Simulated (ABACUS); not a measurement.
# Band-structure run of CsBr

System: CsBr (2 atoms in the cell).
Method: Kohn-Sham DFT of a periodic cell, rSCAN, SG15 ONCV 1.2 PBE, no spin polarisation (ABACUS 3.10.1).

The structure derives from a Materials Project entry. It belongs to a series of runs on one base structure; here: bands on the converged density.

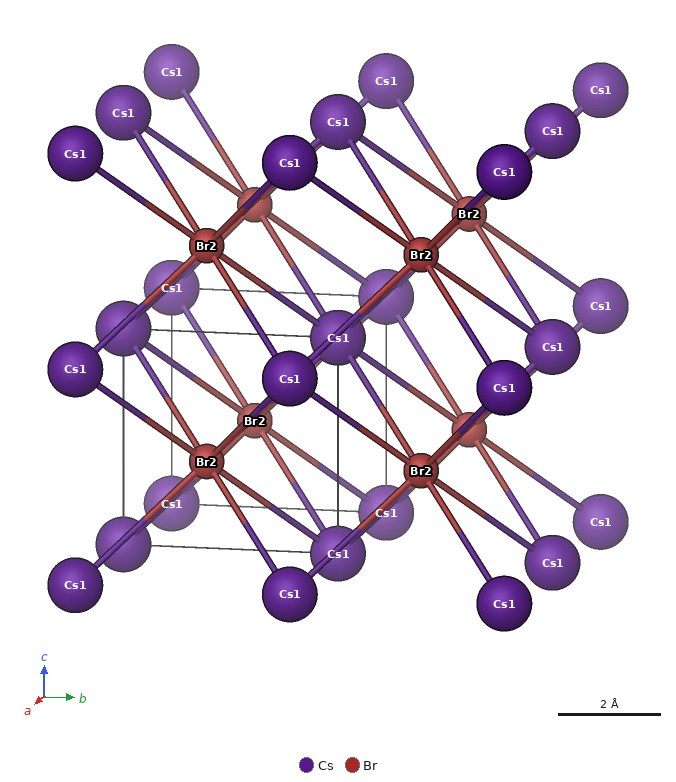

**Figure 1.** The input geometry (ball-and-stick view of the cell of the calculation, repeated 2 × 2 × 2, seen slightly off an axis; atoms are numbered from 1 in the order of the input).

## The input
```
INPUT_PARAMETERS
suffix              CsBr
calculation         nscf
basis_type          pw
pseudo_dir          ./
symmetry            -1
dft_functional      MGGA_X_RSCAN+MGGA_C_RSCAN
ecutwfc             69.0
pseudo_rcut         10
nspin               1
nbands              18
ks_solver           dav
smearing_method     fd
smearing_sigma      0.00367493
scf_thr             1e-08
scf_nmax            100
mixing_type         broyden
mixing_beta         0.7
mixing_tau          1
init_chg            file
pw_diag_thr         1e-07
out_band            1
kpar                4
```

## File STRU
```
ATOMIC_SPECIES
Cs 132.9055 Cs_ONCV_PBE-1.2.upf
Br 79.9040 Br_ONCV_PBE-1.2.upf

LATTICE_CONSTANT
1.8897261246

LATTICE_VECTORS
4.3256222200 0.0000000000 0.0000000000
0.0000000000 4.3256222200 0.0000000000
0.0000000000 0.0000000000 4.3256222200

ATOMIC_POSITIONS
Direct

Cs
0.0
1
0.0000000000 0.0000000000 0.0000000000 1 1 1

Br
0.0
1
0.5000000000 0.5000000000 0.5000000000 1 1 1
```

## File KPT
```
K_POINTS
8
Line
0.00000000 0.00000000 0.00000000 10 // G
0.00000000 0.50000000 0.00000000 10 // X
0.50000000 0.50000000 0.00000000 10 // M
0.00000000 0.00000000 0.00000000 10 // G
0.50000000 0.50000000 0.50000000 10 // R
0.00000000 0.50000000 0.00000000 1 // X
0.50000000 0.50000000 0.00000000 10 // M
0.50000000 0.50000000 0.50000000 1 // R
```

Hardware: 4 threads of AMD EPYC (Zen 3), 16 GiB of memory available, shared host.

Command:
```bash
OMP_NUM_THREADS=1 mpirun -np 4 abacus > log
```

## Log
```
ABACUS v3.10.1

               Atomic-orbital Based Ab-initio Computation at UStc

 ------------------------------------------------------------------------------------

 READING GENERAL INFORMATION
                           global_out_dir = OUT.CsBr/
                           global_in_card = INPUT
                               pseudo_dir = ./
                              orbital_dir =
                                    DSIZE = 4
                                    GSIZE = 1

 READING UNITCELL INFORMATION
                                    ntype = 2
                  lattice constant (Bohr) = 1.88973
              lattice constant (Angstrom) = 1

 READING ATOM TYPE 1
                               atom label = Cs
                      L=0, number of zeta = 1
                      L=1, number of zeta = 1
                      L=2, number of zeta = 1
             number of atom for this type = 1

 READING ATOM TYPE 2
                               atom label = Br
                      L=0, number of zeta = 1
                      L=1, number of zeta = 1
                      L=2, number of zeta = 1
             number of atom for this type = 1

                        TOTAL ATOM NUMBER = 2
DIRECT COORDINATES
    atom                   x                   y                   z     mag                  vx                  vy                  vz
taud_Cs1            0.0000000000        0.0000000000        0.0000000000  0.0000        0.0000000000        0.0000000000        0.0000000000
taud_Br1            0.5000000000        0.5000000000        0.5000000000  0.0000        0.0000000000        0.0000000000        0.0000000000

                          Volume (Bohr^3) = 546.188
                             Volume (A^3) = 80.9367

 Lattice vectors: (Cartesian coordinate: in unit of a_0)
             +4.32562                  +0                  +0
                   +0            +4.32562                  +0
                   +0                  +0            +4.32562
 Reciprocal vectors: (Cartesian coordinate: in unit of 2 pi/a_0)
            +0.231181                  -0                  +0
                   -0           +0.231181                  -0
                   +0                  -0           +0.231181
 The esolver type has been set to : ksdft_pw

                PAO radial cut off (Bohr) = 10

 Read in pseudopotential file is Cs_ONCV_PBE-1.2.upf
                     pseudopotential type = NC
          exchange-correlation functional = PBE
                 nonlocal core correction = 0
                        valence electrons = 9
                                     lmax = 2
                           number of zeta = 0
                     number of projectors = 6
                           L of projector = 0
                           L of projector = 0
                           L of projector = 1
                           L of projector = 1
                           L of projector = 2
                           L of projector = 2
 XC functional updated to : MGGA_X_RSCAN+MGGA_C_RSCAN
          exchange-correlation functional = MGGA_X_RSCAN+MGGA_C_RSCAN
                PAO radial cut off (Bohr) = 10

 Read in pseudopotential file is Br_ONCV_PBE-1.2.upf
                     pseudopotential type = NC
          exchange-correlation functional = PBE
                 nonlocal core correction = 0
                        valence electrons = 7
                                     lmax = 2
                           number of zeta = 0
                     number of projectors = 6
                           L of projector = 0
                           L of projector = 0
                           L of projector = 1
                           L of projector = 1
                           L of projector = 2
                           L of projector = 2
 XC functional updated to : MGGA_X_RSCAN+MGGA_C_RSCAN
          exchange-correlation functional = MGGA_X_RSCAN+MGGA_C_RSCAN
     initial pseudo atomic orbital number = 0

 SETUP THE ELECTRONS NUMBER
            electron number of element Cs = 9
      total electron number of element Cs = 9
            electron number of element Br = 7
      total electron number of element Br = 7
            AUTOSET number of electrons:  = 16
                           occupied bands = 8
                                   NBANDS = 18
                                   NLOCAL = 18

%%%%%%%%%%%%%%%%%%%%%%%%%%%%%%%%%%%%%%%%%%%%%%%%%%%%%%%%%%%%%%%%%%%%%%%%%%%%%%%%%%%%%%%%%%%%%%%%%%%%%%%%%%
 Warning: the number of valence electrons in pseudopotential > 1 for Cs: [Xe] 6s1
 Pseudopotentials with additional electrons can yield (more) accurate outcomes, but may be less efficient.
 If you're confident that your chosen pseudopotential is appropriate, you can safely ignore this warning.
%%%%%%%%%%%%%%%%%%%%%%%%%%%%%%%%%%%%%%%%%%%%%%%%%%%%%%%%%%%%%%%%%%%%%%%%%%%%%%%%%%%%%%%%%%%%%%%%%%%%%%%%%%

 SETUP THE PLANE WAVE BASIS
 energy cutoff for charge/potential (unit:Ry) = 276
            fft grid for charge/potential = [ 45, 45, 45 ]
                        fft grid division = [ 1, 1, 1 ]
        big fft grid for charge/potential = [ 45, 45, 45 ]
                                     nbxx = 91125
                                     nrxx = 91125

 SETUP PLANE WAVES FOR CHARGE/POTENTIAL
                    number of plane waves = 42379
                         number of sticks = 1473

 PARALLEL PW FOR CHARGE/POTENTIAL
     PROC   COLUMNS(POT)             PW
        1           1473          42379
 --------------- sum -------------------
        1           1473          42379
                            number of |g| = 392
                                  max |g| = 24.9586
                                  min |g| = 0

----------- Double Check Mixing Parameters Begin ------------
mixing_type: broyden
mixing_beta: 0.7
mixing_gg0: 1
mixing_gg0_min: 0.1
mixing_ndim: 8
----------- Double Check Mixing Parameters End ------------

 SETUP K-POINTS
                                    nspin = 1
                                   nkstot = 62
K-POINTS DIRECT COORDINATES
 KPOINTS    DIRECT_X    DIRECT_Y    DIRECT_Z  WEIGHT
       1  0.00000000  0.00000000  0.00000000  1.0000
       2  0.00000000  0.05000000  0.00000000  1.0000
       3  0.00000000  0.10000000  0.00000000  1.0000
       4  0.00000000  0.15000000  0.00000000  1.0000
       5  0.00000000  0.20000000  0.00000000  1.0000
       6  0.00000000  0.25000000  0.00000000  1.0000
       7  0.00000000  0.30000000  0.00000000  1.0000
       8  0.00000000  0.35000000  0.00000000  1.0000
       9  0.00000000  0.40000000  0.00000000  1.0000
      10  0.00000000  0.45000000  0.00000000  1.0000
      11  0.00000000  0.50000000  0.00000000  1.0000
      12  0.05000000  0.50000000  0.00000000  1.0000
      13  0.10000000  0.50000000  0.00000000  1.0000
      14  0.15000000  0.50000000  0.00000000  1.0000
      15  0.20000000  0.50000000  0.00000000  1.0000
      16  0.25000000  0.50000000  0.00000000  1.0000
      17  0.30000000  0.50000000  0.00000000  1.0000
      18  0.35000000  0.50000000  0.00000000  1.0000
      19  0.40000000  0.50000000  0.00000000  1.0000
      20  0.45000000  0.50000000  0.00000000  1.0000
      21  0.50000000  0.50000000  0.00000000  1.0000
      22  0.45000000  0.45000000  0.00000000  1.0000
      23  0.40000000  0.40000000  0.00000000  1.0000
      24  0.35000000  0.35000000  0.00000000  1.0000
      25  0.30000000  0.30000000  0.00000000  1.0000
      26  0.25000000  0.25000000  0.00000000  1.0000
      27  0.20000000  0.20000000  0.00000000  1.0000
      28  0.15000000  0.15000000  0.00000000  1.0000
      29  0.10000000  0.10000000  0.00000000  1.0000
      30  0.05000000  0.05000000  0.00000000  1.0000
[... 32 further k points ...]

           k-point number in this process = 16
       minimum distributed K point number = 15

[... K-POINTS CARTESIAN COORDINATES: 16 rows ...]

[... K-POINTS DIRECT COORDINATES: 16 rows ...]

 SETUP PLANE WAVES FOR WAVE FUNCTIONS
     energy cutoff for wavefunc (unit:Ry) = 69
              fft grid for wave functions = [ 45, 45, 45 ]
                    number of plane waves = 6187
                         number of sticks = 405

 PARALLEL PW FOR WAVE FUNCTIONS
     PROC   COLUMNS(POT)             PW
        1            405           6187
 --------------- sum -------------------
        1            405           6187

 SETUP NONLOCAL PSEUDOPOTENTIALS IN PLANE WAVE BASIS
 Cs non-local projectors:
 projector 1 L=0
 projector 2 L=0
 projector 3 L=1
 projector 4 L=1
 projector 5 L=2
 projector 6 L=2
 Br non-local projectors:
 projector 1 L=0
 projector 2 L=0
 projector 3 L=1
 projector 4 L=1
 projector 5 L=2
 projector 6 L=2
      TOTAL NUMBER OF NONLOCAL PROJECTORS = 36

 Init Non-Local PseudoPotential table :
 Init Non-Local-Pseudopotential done.

                                     npwx = 5306

 -------------------------------------------
 NONSELF-CONSISTENT
 -------------------------------------------
                                 init_chg = file
 try to read charge from file
 Read in the charge density: OUT.CsBr//CsBr-CHARGE-DENSITY.restart
 try to read kinetic energy density from file
 Read in the kinetic energy density: OUT.CsBr//CsBr-TAU-DENSITY.restart

 PW ALGORITHM --------------- ION=   1  ELEC=   1--------------------------------

 k(1/62) Iter steps (avg)=31 threshold=1e-07

 k(2/62) Iter steps (avg)=45 threshold=1e-07
 k(3/62) Iter steps (avg)=33 threshold=1e-07

 k(4/62) Iter steps (avg)=26 threshold=1e-07
 k(5/62) Iter steps (avg)=23 threshold=1e-07
 k(6/62) Iter steps (avg)=23 threshold=1e-07
 k(7/62) Iter steps (avg)=22 threshold=1e-07
 k(8/62) Iter steps (avg)=23 threshold=1e-07
 k(9/62) Iter steps (avg)=21 threshold=1e-07

 k(10/62) Iter steps (avg)=22 threshold=1e-07
 k(11/62) Iter steps (avg)=21 threshold=1e-07

 k(12/62) Iter steps (avg)=22 threshold=1e-07
 k(13/62) Iter steps (avg)=25 threshold=1e-07
 k(14/62) Iter steps (avg)=23 threshold=1e-07
 k(15/62) Iter steps (avg)=27 threshold=1e-07
 k(16/62) Iter steps (avg)=26 threshold=1e-07
[... levels at 16 k points of this process ...]

 Density error is 0.00000000000
                          Error Threshold = 1.00000000000e-07
----------------------------------------------------------
     Energy           Rydberg                 eV
----------------------------------------------------------
 E_KohnSham     -67.7319110957       -921.5399273307
 E_KS(sigma->0) -67.7319110957       -921.5399273307
 E_Harris       -67.7319110957       -921.5399273307
 E_band         -5.1324553432        -69.8306373977
 E_one_elec     -7.6117693537        -103.5634350720
 E_Hartree      9.1700056784         124.7643279192
 E_xc           -11.8055948492       -160.6233582291
 E_Ewald        -57.4845525712       -782.1174619489
 E_entropy(-TS) 0.0000000000         0.0000000000
 E_descf        0.0000000000         0.0000000000
 E_exx          0.0000000000         0.0000000000
 E_Fermi        0.3455306616         4.7011858311
----------------------------------------------------------

 charge density convergence is achieved
 final etot is -921.53992733 eV
 EFERMI = 4.7011858311 eV

 STATE ENERGY(eV) AND OCCUPATIONS    NSPIN == 1
 1/16 kpoint (Cartesian) = 0.0000 0.0000 0.0000 (5257 pws)
       1       -17.9486      0.0322581
       2       -10.3730      0.0322581
       3       -4.04971      0.0322581
       4       -4.04971      0.0322581
       5       -4.04971      0.0322581
       6        2.51604      0.0322581
       7        2.51604      0.0322581
       8        2.51604      0.0322581
       9        7.48353    2.19526e-26
      10        7.86737    1.01748e-29
      11        7.86737    1.01748e-29
      12        12.1919    2.78637e-67
      13        12.1919    2.78637e-67
      14        12.1919    2.78637e-67
      15        15.1266        0.00000
      16        15.1266        0.00000
      17        17.3438        0.00000
      18        17.3438        0.00000

 2/16 kpoint (Cartesian) = 0.0000 0.011559 0.0000 (5285 pws)
       1       -17.9474      0.0322581
       2       -10.3732      0.0322581
       3       -4.05977      0.0322581
       4       -4.04738      0.0322581
       5       -4.04738      0.0322581
       6        2.47483      0.0322581
       7        2.51165      0.0322581
       8        2.51165      0.0322581
       9        7.54735    6.12595e-27
      10        7.88371    7.33872e-30
      11        7.92473    3.23042e-30
      12        12.1736    4.01640e-67
      13        12.1736    4.01640e-67
      14        12.2052    2.13637e-67
      15        14.9179        0.00000
      16        15.1630        0.00000
      17        17.3390        0.00000
      18        17.3390        0.00000

 3/16 kpoint (Cartesian) = 0.0000 0.023118 0.0000 (5277 pws)
       1       -17.9439      0.0322581
       2       -10.3737      0.0322581
       3       -4.08860      0.0322581
       4       -4.04060      0.0322581
       5       -4.04060      0.0322581
       6        2.35988      0.0322581
       7        2.49883      0.0322581
       8        2.49883      0.0322581
       9        7.73047    1.57246e-28
      10        7.93239    2.77186e-30
      11        8.09292    1.11799e-31
      12        12.1247    1.06901e-66
      13        12.1247    1.06901e-66
      14        12.2446    9.72265e-68
      15        14.4524    6.46377e-87
      16        15.2697        0.00000
      17        16.8683        0.00000
      18        16.8683        0.00000

 4/16 kpoint (Cartesian) = 0.0000 0.034677 0.0000 (5293 pws)
       1       -17.9385      0.0322581
       2       -10.3746      0.0322581
       3       -4.13253      0.0322581
       4       -4.02999      0.0322581
       5       -4.02999      0.0322581
       6        2.19273      0.0322581
       7        2.47870      0.0322581
       8        2.47870      0.0322581
       9        8.01228    5.60815e-31
      10        8.01238    5.59739e-31
      11        8.36024    5.32731e-34
      12        12.0596    3.93153e-66
      13        12.0596    3.93153e-66
      14        12.3085    2.70769e-68
      15        13.9110    3.25655e-82
      16        15.4358        0.00000
      17        16.3226        0.00000
      18        16.3226        0.00000

 5/16 kpoint (Cartesian) = 0.0000 0.046236 0.0000 (5258 pws)
       1       -17.9317      0.0322581
       2       -10.3759      0.0322581
       3       -4.18625      0.0322581
       4       -4.01651      0.0322581
       5       -4.01651      0.0322581
       6        1.99879      0.0322581
       7        2.45305      0.0322581
       8        2.45305      0.0322581
       9        8.12125    6.34411e-32
      10        8.36777    4.58220e-34
      11        8.70848    5.03164e-37
      12        11.9948    1.43647e-65
      13        11.9948    1.43647e-65
      14        12.3941    4.88076e-69
      15        13.3664    1.75100e-77
      16        15.6158        0.00000
      17        15.8000        0.00000
      18        15.8000        0.00000

 6/16 kpoint (Cartesian) = 0.0000 0.057795 0.0000 (5270 pws)
       1       -17.9240      0.0322581
       2       -10.3775      0.0322581
       3       -4.24376      0.0322581
       4       -4.00145      0.0322581
       5       -4.00145      0.0322581
       6        1.80101      0.0322581
       7        2.42425      0.0322581
       8        2.42425      0.0322581
       9        8.25553    4.32518e-33
      10        8.76900    1.49987e-37
      11        9.11558    1.46453e-40
      12        11.9435    4.00291e-65
      13        11.9435    4.00291e-65
      14        12.4970    6.23394e-70
      15        12.8481    5.56309e-73
      16        15.3221        0.00000
      17        15.3221        0.00000
      18        15.6374        0.00000

[... levels at 10 further k points ...]

 --------------------------------------------
 !FINAL_ETOT_IS -921.5399273306958 eV
 --------------------------------------------

 Output bands in file: OUT.CsBr/BANDS_1.dat
```

## Standard output
```
ABACUS v3.10.1

               Atomic-orbital Based Ab-initio Computation at UStc

 dft_functional readin is: MGGA_X_RSCAN+MGGA_C_RSCAN
 dft_functional in pseudopot file is: PBE
 Please make sure this is what you need
 dft_functional readin is: MGGA_X_RSCAN+MGGA_C_RSCAN
 dft_functional in pseudopot file is: PBE
 Please make sure this is what you need

%%%%%%%%%%%%%%%%%%%%%%%%%%%%%%%%%%%%%%%%%%%%%%%%%%%%%%%%%%%%%%%%%%%%%%%%%%%%%%%%%%%%%%%%%%%%%%%%%%%%%%%%%
 Warning: the number of valence electrons in pseudopotential > 1 for Cs: [Xe] 6s1
 Pseudopotentials with additional electrons can yield (more) accurate outcomes, but may be less efficient.
 If you're confident that your chosen pseudopotential is appropriate, you can safely ignore this warning.
%%%%%%%%%%%%%%%%%%%%%%%%%%%%%%%%%%%%%%%%%%%%%%%%%%%%%%%%%%%%%%%%%%%%%%%%%%%%%%%%%%%%%%%%%%%%%%%%%%%%%%%%%

 UNIFORM GRID DIM        : 45 * 45 * 45
 UNIFORM GRID DIM(BIG)   : 45 * 45 * 45
func,idMGGA_X_RSCAN 493
func,idMGGA_C_RSCAN 494
 ---------------------------------------------------------
 ---------------------------------------------------------
 SPIN    KPOINTS         PROCESSORS  THREADS
 1       62              4           4
 ---------------------------------------------------------
 Use plane wave basis
 ---------------------------------------------------------
 ELEMENT NATOM       XC
 Cs      1
 Br      1
 ---------------------------------------------------------
 Initial plane wave basis and FFT box
 ---------------------------------------------------------
 -------------------------------------------
 NONSELF-CONSISTENT :
 -------------------------------------------
 START CHARGE      : file
 ITER       ETOT/eV          EDIFF/eV         DRHO         DKIN     TIME/s
 DA1     -9.21539927e+02   0.00000000e+00   0.0000e+00   0.0000e+00  50.62
```

## Summary

| quantity | value |
| --- | --- |
| outcome | converged |
| space group (tolerance 0.01 Å) | Pm-3m (221) |
| electrons treated | 16 |
| Fermi energy of the self-consistent step | 4.507 eV |
| gap on the band path | 4.96 eV |
| wall time | 53 s (CPU time 3.4 min) |
| peak memory | 0.44 GiB |
